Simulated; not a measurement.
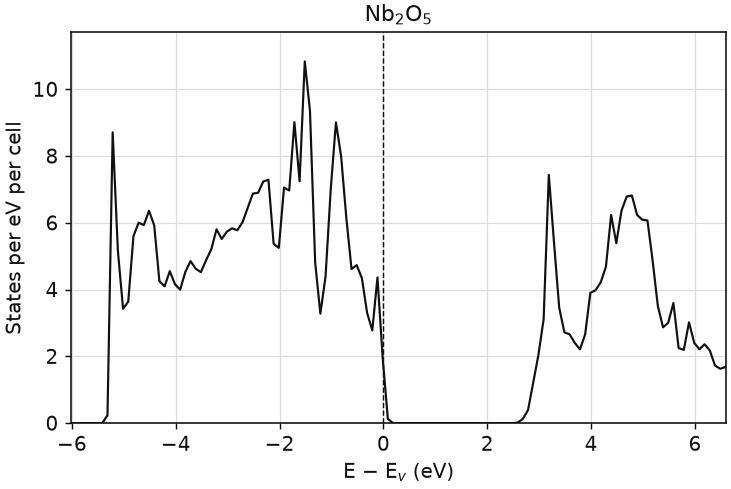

Density of states. Energies are counted from the top of the valence band.

Input of the run:

```yaml
crystal:
  lattice:
    - [6.50374274, -1.9294121456, 0.0]
    - [6.50374274, 1.9294121456, 0.0]
    - [-0.0588419204, 0.0, 4.0181868313]
  atoms:
    - { symbol: Nb, position: [0.14652102, 0.14652102, 0.06806072] }
    - { symbol: Nb, position: [0.85347898, 0.85347898, 0.93193928] }
    - { symbol: O, position: [0.31489838, 0.31489838, 0.99456797] }
    - { symbol: O, position: [0.68510162, 0.68510162, 0.00543203] }
    - { symbol: O, position: [0.0, 0.0, 0.0] }
    - { symbol: O, position: [0.149038, 0.149038, 0.51562655] }
    - { symbol: O, position: [0.850962, 0.850962, 0.48437345] }
hamiltonian:
  xc: pbe
  pseudopotentials: { kind: paw }
  hubbard: { sites: [{ species: Nb, l: d, u_eff: 3.0 }] }
kpoints:
  mp_grid: { grid: [5, 5, 5] }
scf:
  occupations: { method: fermi_dirac, width: 0.05 }
  n_extra_bands: 17
output:
  forces: true
  stress: true
  eigenvalues: true
  dos: { projected: false, de: 0.05, nscf_kmesh: { grid: [8, 8, 8] } }
```

System: Nb2O5, space group C2/m (No. 12), 7 atoms in the primitive cell.

Computed with an electronic-structure code: PBE, Nb d U = 3 eV, built-in PAW, no spin polarisation, no spin-orbit coupling, 5×5×5 k mesh in the self-consistent step, 420 eV cutoff.

### Metal or insulator, going by the density of states?

There is a gap; over the k points computed it is 2.60 eV.

### Where is the tallest peak of the filled states in the window?

Within the window shown, the tallest peak of the filled states lies 1.5 eV under the valence-band top, at about 11 states per eV and cell.

The density of states comes from the program's own step for it, whose mesh and broadening can differ from those of the self-consistent step. Odd divisions of the mesh miss points on the zone boundary, where band edges often lie, so the gap on the mesh can be too wide. The cell comes from a database of computed structures, and whether it is the stable form of this composition wasn't checked.

The run behind this (7 atoms in its input) took 9.1 s on 4 threads of Arm Neoverse V1. Command: `dft run input.yaml --threads 4 --pin off --max-ram 11264MiB --backend cpu --events-out ev --progress --plain --runs-dir out`. The host was shared with other jobs. The program was a development build.
